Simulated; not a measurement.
Consider MgAl₈P₈ (slab).

```yaml
crystal:
  lattice:
    - [7.78740, 0.00000, 0.00000]
    - [-3.89370, 6.74408, 0.00000]
    - [0.00000, 0.00000, 18.94071]
  atoms:
    - { symbol: P, position: [0.00000, 0.00000, 0.21119] }
    - { symbol: P, position: [0.00000, 0.50000, 0.21119] }
    - { symbol: P, position: [0.50000, 0.00000, 0.21119] }
    - { symbol: P, position: [0.50000, 0.50000, 0.21119] }
    - { symbol: Al, position: [0.16667, 0.33333, 0.25315] }
    - { symbol: Al, position: [0.16667, 0.83333, 0.25315] }
    - { symbol: Al, position: [0.66667, 0.33333, 0.25315] }
    - { symbol: Al, position: [0.66667, 0.83333, 0.25315] }
    - { symbol: P, position: [0.16667, 0.33333, 0.39284] }
    - { symbol: P, position: [0.16667, 0.83333, 0.39284] }
    - { symbol: P, position: [0.66667, 0.33333, 0.39284] }
    - { symbol: P, position: [0.66667, 0.83333, 0.39284] }
    - { symbol: Al, position: [0.33333, 0.16667, 0.35929] }
    - { symbol: Al, position: [0.33333, 0.66667, 0.35929] }
    - { symbol: Al, position: [0.83333, 0.16667, 0.35929] }
    - { symbol: Al, position: [0.83333, 0.66667, 0.35929] }
    - { symbol: Mg, position: [0.25000, 0.66667, 0.52750] }
```

A point of a scan over the structure, not its minimum; not relaxed (largest force 0.6 eV/Å); PAW files of the earlier set (soft_1).

All numbers below come from DFT PBE, scalar-relativistic, plane waves, PAW.

What will maps of the valence pseudo-density and electron localisation function show?

Answer. Al–P (2.34 Å): the density is about 0.53 e/Å³ at the midpoint; the ELF peaks at about 0.95 between the atoms.
Al–P (2.38 Å): ρ at the midpoint is about 0.49 e/Å³; the ELF peaks at about 0.90 between the atoms.
Al–P (2.65 Å): ρ is about 0.31 e/Å³ halfway; the ELF peaks at about 0.75 in the valence shell of P, 0.9 Å from its nucleus, and is about 0.70 at the midpoint.

Does the calculation give a band gap?

Answer. It has no gap at the Fermi level in this calculation.

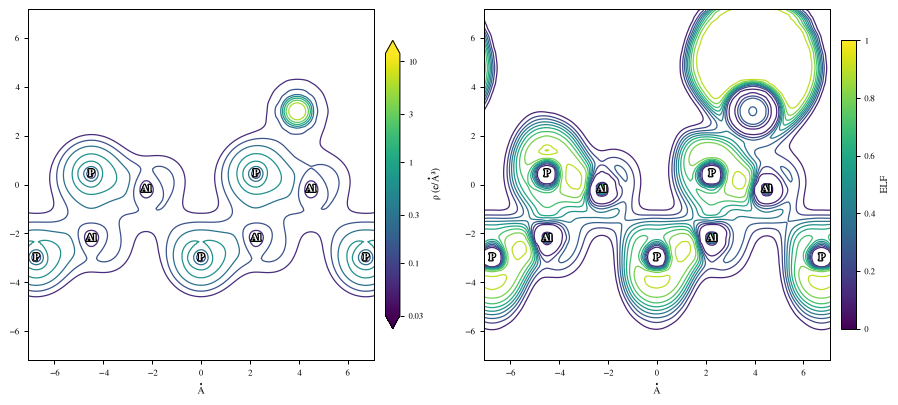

Computed valence pseudo-density and electron localisation function on the (110) plane of the calculation cell, a cut from vacuum to vacuum, in this order. Atoms just off the plane (Mg, 0.3 Å away) can leave unmarked features too.

In a PAW calculation such maps are meaningful between the atoms, not at the nuclei.

Run time: the PBE relaxation behind this (17 atoms in its input) needed 4.3 min on one thread of Arm Neoverse V1, with a peak memory of 1.3 GiB. The command was `dft run input.yaml --threads 1 --pin off --max-ram 3072MiB --backend cpu --events-out ev --progress --plain --runs-dir out`. The host was shared, and the program was a development build.
